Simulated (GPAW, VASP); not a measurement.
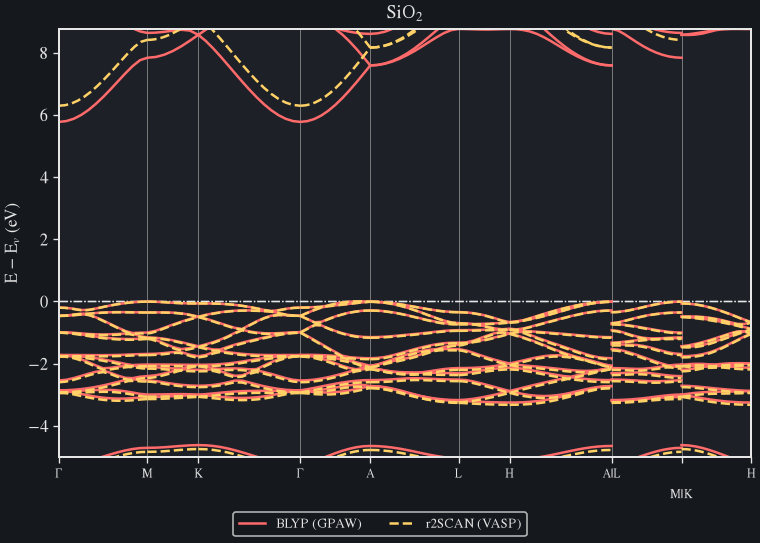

Band structures of SiO2, space group P6_422, 9 atoms in the cell (a = 5.061 Å, c = 5.541 Å (hexagonal axes)), by two methods on the same cell. Each is counted from its own valence-band top.

> What changes from one method to the other?

BLYP (GPAW) gives a gap of 5.77 eV along the path and r2SCAN (VASP) gives a gap of 6.29 eV along the path.

Settings. BLYP (GPAW): PAW data sets generated in the run's folder for this functional, no spin polarisation, no spin-orbit coupling, 4×4×3 k mesh, 800 eV cutoff, Fermi-Dirac smearing of 0.05 eV (GPAW 26.7.0). r2SCAN (VASP): VASP PAW PBE potentials, release 64 (Si, O), no spin polarisation, no spin-orbit coupling, 6×6×6 k mesh, 520 eV cutoff, Gaussian smearing of 0.02 eV (VASP 6.6.1).

The two runs differ in program as well. The cell is at 10 GPa in BLYP (GPAW) and 0 GPa in r2SCAN (VASP). LDA, GGA and most meta-GGA functionals understate gaps. The usual form of SiO2 is α-quartz. BLYP (GPAW): the k mesh is coarse. r2SCAN (VASP): the PAW data sets were made with another functional.

Wall times: BLYP band structure in GPAW, 15 min on one thread of AMD EPYC (Zen 3). Each time covers all that its run computed. The hosts were shared with other jobs, which can slow a run.
